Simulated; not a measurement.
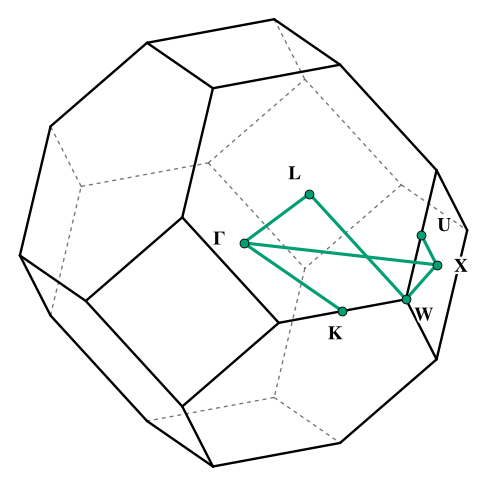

The figure shows the first Brillouin zone with its special points and a band path. Crystal: In, the input geometry of an electronic-structure calculation (not necessarily at equilibrium); the starting structure was generated, so it need not be a known form of this composition. All values are computed from the atomic coordinates in the standard setting (tolerance 0.002 Å).

Labels and path follow the convention of Hinuma et al. (2017), as computed by seekpath.

Question: Which Bravais lattice has this zone?

Answer: A face-centred cubic lattice (cF; extended symbol cF2). The zone is a truncated octahedron in its combinatorial type: 14 faces (6 with 4 edges, 8 with 6 edges), 36 edges, 24 vertices.

Question: In which order does the conventional band path visit the special points?

Answer: Γ–X–U | K–Γ–L–W–X

Cost: the PBE single point with spin-orbit coupling behind this needed 14 s of wall time on 4 threads (processor not recorded). The program was a development build.
